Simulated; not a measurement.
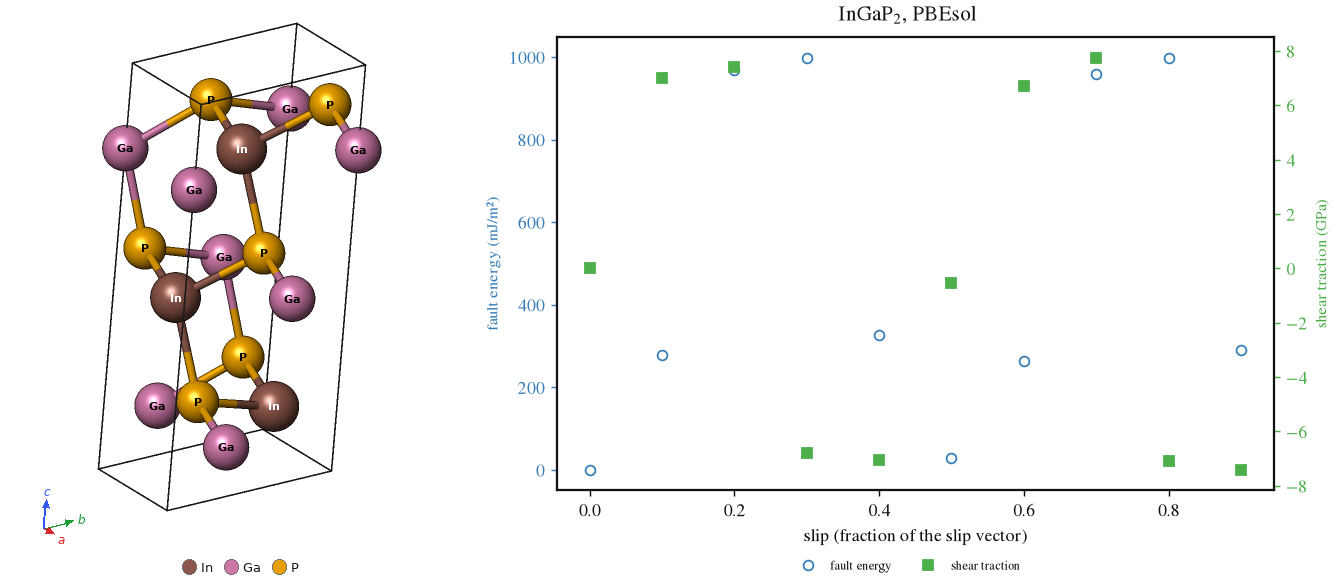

The picture above shows the fault energy and shear traction against slip for InGaP₂, space group R3m (No. 160). The cell is drawn beside the plot.

Structure:
```yaml
crystal:
  lattice:
    - [0.00000, 2.30882, -6.56187]
    - [-3.99900, 0.00000, 0.00000]
    - [-1.99950, 10.38971, 0.00000]
  atoms:
    - { symbol: In, position: [0.49786, 0.83310, 0.12381] }
    - { symbol: In, position: [0.49786, 0.16643, 0.45714] }
    - { symbol: In, position: [0.49786, 0.49976, 0.79048] }
    - { symbol: Ga, position: [0.99981, 0.99998, 0.79004] }
    - { symbol: Ga, position: [0.99981, 0.33331, 0.12338] }
    - { symbol: Ga, position: [0.99981, 0.66665, 0.45671] }
    - { symbol: P, position: [0.64191, 0.96021, 0.86958] }
    - { symbol: P, position: [0.64191, 0.29355, 0.20291] }
    - { symbol: P, position: [0.64191, 0.62688, 0.53624] }
    - { symbol: P, position: [0.11042, 0.79005, 0.20991] }
    - { symbol: P, position: [0.11042, 0.12338, 0.54324] }
    - { symbol: P, position: [0.11042, 0.45671, 0.87657] }
```

Computed with an electronic-structure code: rigid slide of a crystal across a plane by tilting cell vector c, one fault a cell, unrelaxed, by plane-wave density functional theory with PAW datasets, free energies less that of the undisturbed cell; scalar-relativistic. Level: PBEsol, no spin polarisation.

| setting | value |
| --- | --- |
| wave cutoff | 420 eV |
| k mesh | 4×7×3 |
| occupations | Gaussian |
| smearing width | 0.05 eV |
| k shift | (0, 0, 0) (mesh steps) |
| start | relaxed |
| height of the cut | 0 (fraction of cell vector c) |
| slip vector | (1, -1) (multiples of cell vectors a and b) |

> How high is the barrier to slip, and is there a metastable fault?

The highest fault energy among the points, a lower bound to the barrier to rigid slip along this vector, is 999 mJ/m² at slip 0.3; a local minimum of 29.5 mJ/m² at slip 0.5 lies on this line, which needn't make it a metastable fault.

> Read off the course of the shear traction.

It goes from 0.00 GPa at slip 0.0 to −7.41 GPa at 0.9, not monotonically, with a high of 7.76 GPa at 0.7.

Keep in mind: odd k mesh can miss points on the zone edge.

Timing: 10 of the runs behind this (PBEsol single point; inputs of 12 atoms) took 31 to 68 s of wall time each (median 46 s), on 2 threads of Arm Neoverse V1. Launch command: `dft run input.yaml --threads 2 --pin off --max-ram 5120MiB --backend cpu --events-out ev --progress --plain --runs-dir out`. The hosts were shared with other jobs. The program was a development build.
